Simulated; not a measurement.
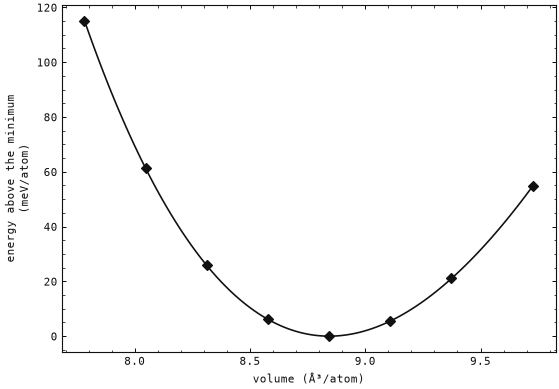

The plot gives the computed energy above the minimum against volume for Al₂O₃, space group R3m (No. 160).

Starting cell:
```xyz
5
Lattice="1.4941 0.8626 5.7180 -1.4941 0.8626 5.7180 0.0000 -1.7252 5.7180" Properties=species:S:1:pos:R:3 pbc="T T T"
Al    0.0000    0.0000   13.8436
Al    0.0000    0.0000    5.2604
O     0.0000    0.0000   16.6712
O     0.0000    0.0000    7.1685
O     0.0000    0.0000    3.3204
```

Computed with an electronic-structure code: third-order Birch-Murnaghan fit to density functional energies at scaled volumes of the given relaxed cell, shape and atoms relaxed at each volume (as far as symmetry leaves them free); energies count from the fitted minimum; plane waves with PAW datasets, Γ-centred k mesh. Level: LDA, no spin polarisation.

- wave cutoff: 420 eV
- k mesh: 12×12×12
- occupations: Gaussian
- smearing width: 0.02 eV

From this curve and the settings, what does the calculation give for the pressure and gap on the k mesh at the same points?

The pressure falls from 38.65 GPa at volume 7.782 Å³/atom to −18.34 GPa at 9.728 Å³/atom, and changes sign near 8.84 Å³/atom. The gap on the k mesh stays open and runs from 5.482 eV at volume 7.782 Å³/atom to 3.557 eV at 9.728 Å³/atom.

```
volume (Å³/atom)  pressure (GPa)  gap on the k mesh (eV)
           7.782           38.65                   5.482
           8.048           26.67                   5.183
           8.313           16.39                   4.896
           8.578            7.57                   4.622
           8.844           -0.01                   4.358
           9.109           -6.53                   4.106
           9.374          -12.13                   3.862
           9.728          -18.34                   3.557
```

Wall times with 5 atoms in the input, where recorded: LDA fixed-volume relaxation (7 runs), 60 s to 1.9 min each; LDA cell relaxation, 1.8 min. They ran on one thread of Intel Xeon Platinum 8259CL (Skylake/Cascade Lake). Launch command: `dft run input.yaml --threads 1 --pin off --max-ram 2560MiB --backend cpu --events-out ev --progress --plain --runs-dir out`. This isn't a like-for-like benchmark. The hosts were shared, so the times are rough. The program was a development build.
